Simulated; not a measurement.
AlAs: single-point calculation (part 1 of 2)

- system: AlAs (slab, 16 atoms in the cell)
- method: DFT PBE+D3(BJ), scalar-relativistic, plane waves, PAW, no spin polarisation

The structure derives from an entry of the Crystallography Open Database. It belongs to a series of runs on one base structure; here: the slab at its places in the relaxed adsorbed structure. Figures and captions count atoms from 1; the log counts them from 0 in places.

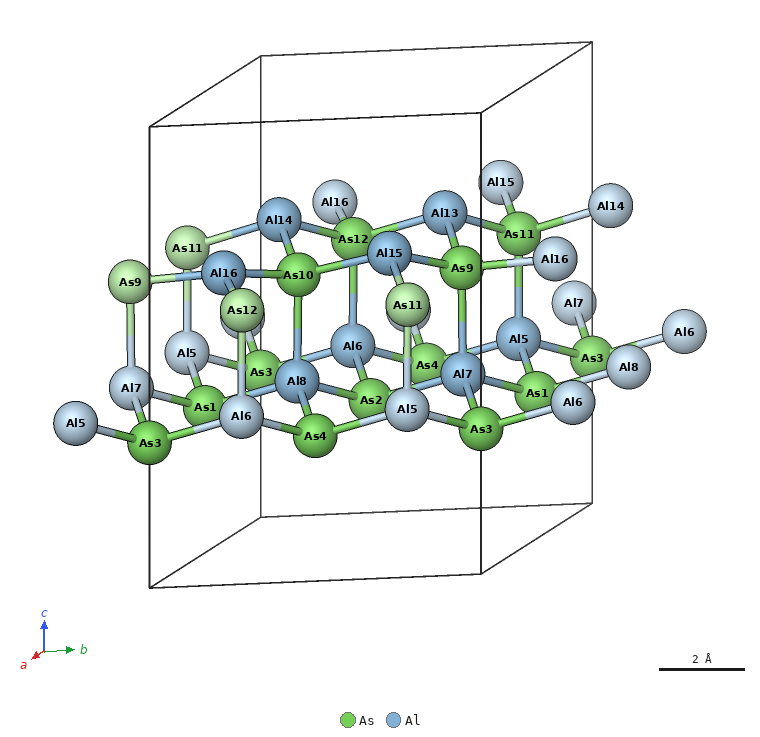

Fig. 1: The structure (ball-and-stick view of the cell of the calculation, with the vacuum cut short, seen slightly off an axis; neighbours outside the cell are drawn fainter; atoms are numbered from 1 in the order of the input).

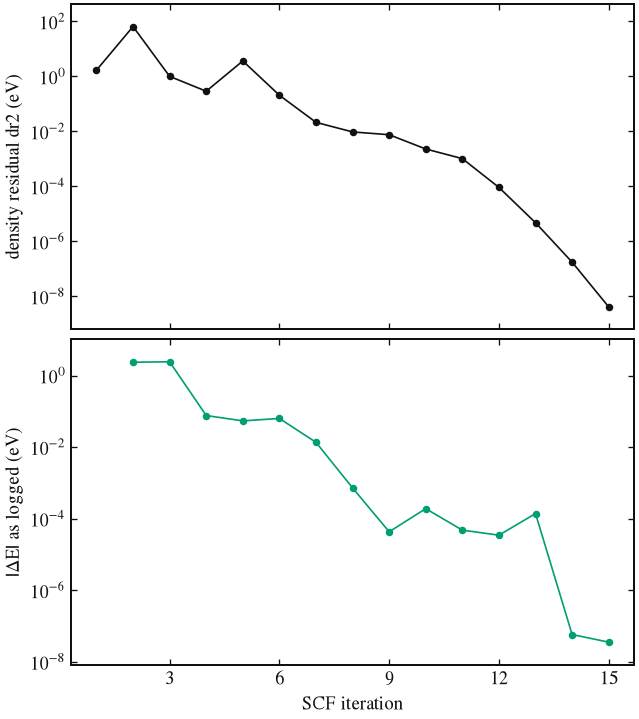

Fig. 2: Convergence of the self-consistent field: density residual dr2 and size of the energy change against the SCF iteration. The residual falls unevenly and jumps up by a factor of two or more 2 times on the way down.

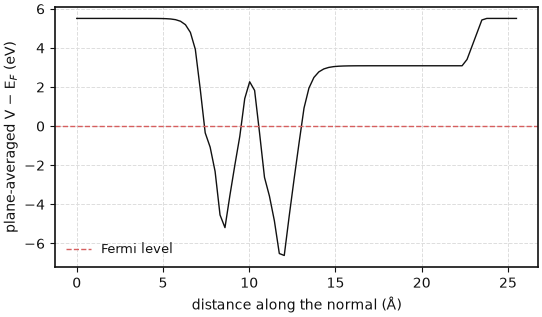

Fig. 3: Plane average of the electrostatic potential energy of an electron across the cell, from the Fermi level. The vacuum level lies 3.09 eV above the Fermi level on the upper side and 5.51 eV on the lower.

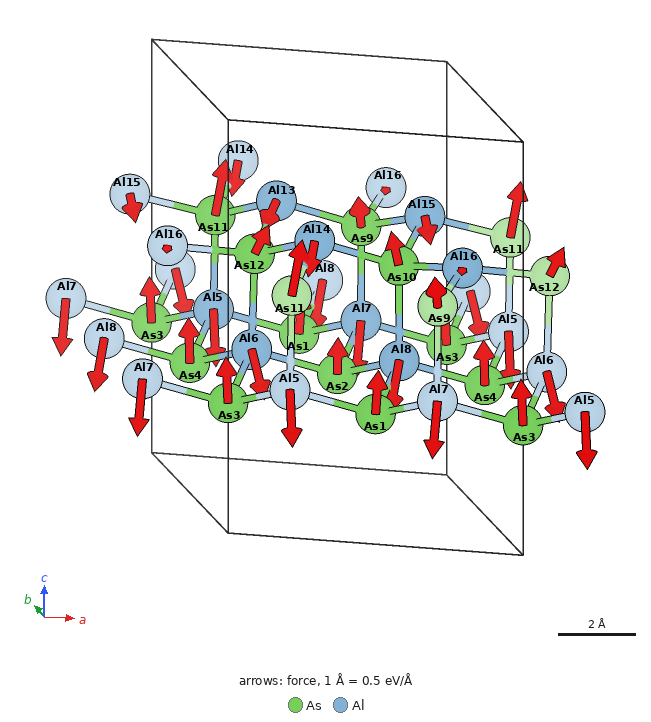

Fig. 4: Forces on the atoms as red arrows (ball-and-stick view of the cell of the calculation, with the vacuum cut short, seen slightly off an axis; neighbours outside the cell are drawn fainter; atoms are numbered from 1 in the order of the input). The largest act on Al5 (0.79 eV/Å); As11 (0.77 eV/Å); Al7, Al8 (0.77 eV/Å); Al6 (0.73 eV/Å), among others. The geometry is not a stationary point of this energy.

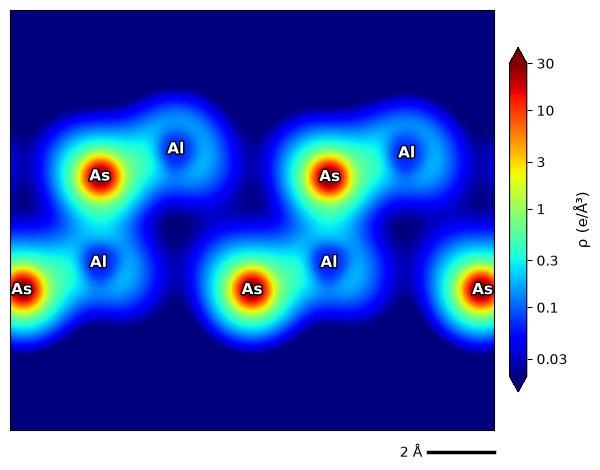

Fig. 5: Valence electron density on the (110) plane of the calculation cell, a cut from vacuum to vacuum. Atoms in the plane: As and Al. Al–As (2.43 Å): ρ is about 0.5 e/Å³ halfway. Al–As (2.58 Å): the density is about 0.35 e/Å³ at the midpoint. Al–As (2.60 Å): ρ at the midpoint is about 0.33 e/Å³. The density dies away to nearly zero in the vacuum. In a PAW calculation such maps are meaningful between the atoms, not at the nuclei.

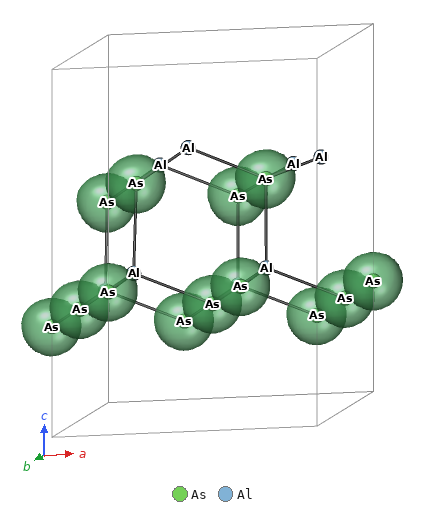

Fig. 6: Isosurface of the valence charge density (pseudo) at 0.8 e/Å³ (green), seen at an oblique angle. Sticks mark near contacts. At this value the density breaks into separate islands; it holds about 60 % of the electrons treated as valence. It is pinched off along the Al–As (2.39 Å), Al–As (2.43 Å), Al–As (2.56 Å) and Al–As (2.60 Å) contacts. On the grid the lowest density along these lines, outside the cores, is 0.4 e/Å³ (Al–As, 2.39 Å), 0.37 e/Å³ (Al–As, 2.43 Å), 0.25 e/Å³ (Al–As, 2.56 Å) and 0.24 e/Å³ (Al–As, 2.60 Å).

These pictures come from the run below.

Input file
```yaml
crystal:
  lattice:
    - [8.0103882437, 0.0, 0.0]
    - [-4.0051941218, 6.9371997132, 0.0]
    - [0.0, 0.0, 25.778384133]
  atoms:
    - { symbol: As, position: [0.5, 0.0, 0.3103375277] }
    - { symbol: As, position: [0.5, 0.5, 0.3103375277] }
    - { symbol: As, position: [0.0, 0.0, 0.3103375277] }
    - { symbol: As, position: [0.0, 0.5, 0.3103375277] }
    - { symbol: Al, position: [0.1666666667, 0.8333333333, 0.3420523482] }
    - { symbol: Al, position: [0.1666666667, 0.3333333333, 0.3420523482] }
    - { symbol: Al, position: [0.6666666667, 0.8333333333, 0.3420523482] }
    - { symbol: Al, position: [0.6666666667, 0.3333333333, 0.3420523482] }
    - { symbol: As, position: [0.6664051332, 0.8296014074, 0.4423062817] }
    - { symbol: As, position: [0.6663838417, 0.336845874, 0.4423202855] }
    - { symbol: As, position: [0.1739491415, 0.837034748, 0.4414063836] }
    - { symbol: As, position: [0.1782194584, 0.3390963499, 0.4430120423] }
    - { symbol: Al, position: [0.3374601161, 0.6688473929, 0.4745194002] }
    - { symbol: Al, position: [0.337474809, 0.1686436214, 0.4745462697] }
    - { symbol: Al, position: [0.8410195815, 0.6705511918, 0.4699007352] }
    - { symbol: Al, position: [0.8387271237, 0.1693909076, 0.4578583411] }
basis:
  ecutwfc: 420
kpoints:
  mp_grid: { grid: [2, 2, 1] }
hamiltonian:
  xc: pbe
  dispersion: d3bj
scf:
  occupations: { method: gaussian, width: 0.05 }
output:
  forces: true
  eigenvalues: true
  write_density: true
  volumetric_format: npy
efield:
  axis: 3
  dipole_correction: true
  ramp_width: 0.04
```

Launched with:
```bash
dft run input.yaml --threads 4 --pin off --max-ram 10240MiB --backend cpu --events-out ev --progress --plain --runs-dir out
```

Output
```
Engine: dft, aarch64-unknown-linux-gnu
Pseudopotentials: kind: paw
Pseudopotential: As, paw, valence charge 15, recommended cutoff 420 eV (normal), As.paw
Pseudopotential: Al, paw, valence charge 3, recommended cutoff 420 eV (normal), Al.paw
Functional definition: PBE
  parameter kappa = 0.804
  parameter beta = 0.06672455060314922
  exchange = pbe_x(kappa = kappa, mu = beta*pi^2/3)
  correlation = pbe_c(beta = beta)
Crystal: 16 atoms, lattice volume = 1432.496 Å³
Basis set: ecut = 420 eV, 28005 PW (Γ), exchange–correlation on 108×108×360 points (8 copies of the dense FFT grid, shifted against one another)
Bands: 88, of which v1, the nominal top of the filled ones, is band 72 counted from 1 (71 counted from 0)
Symmetry: 1 space group operations
Space group: P1 (ITA 1), of the structure as read, at distance tolerance 1.1e-4 Å
k-points: 4
Non-local potential: As, projectors of the file, l = 0: 2, l = 1: 2, l = 2: 3, l = 3: 1
Non-local potential: Al, projectors of the file, l = 0: 2, l = 1: 2, l = 2: 1
PAW form: soft (Blöchl's): semilocal exchange-correlation on the pseudo side does not see the compensation charge
PAW one-centre angular grid: As, 590 points (default); XC on 64 Gauss nodes
PAW one-centre angular grid: Al, 110 points (default); XC on 64 Gauss nodes
Initial density: superposition of atomic densities (neutral atoms: chi_scale 0, normalization atom), corrected by the library's trained network
Initial wavefunctions: pseudopotential atomic-orbital guess
Functional: x = pbe(κ = 0.804, μ = 0.2195149727645171), c = pbe(β = 0.06672455060314922)
```

Time and hardware: the PBE+D3(BJ) single point behind this (16 atoms in its input) took 14 s on 4 threads of Arm Neoverse V1, with a peak memory of 2.8 GiB. The host was shared, so the time is rough. The program was a development build.
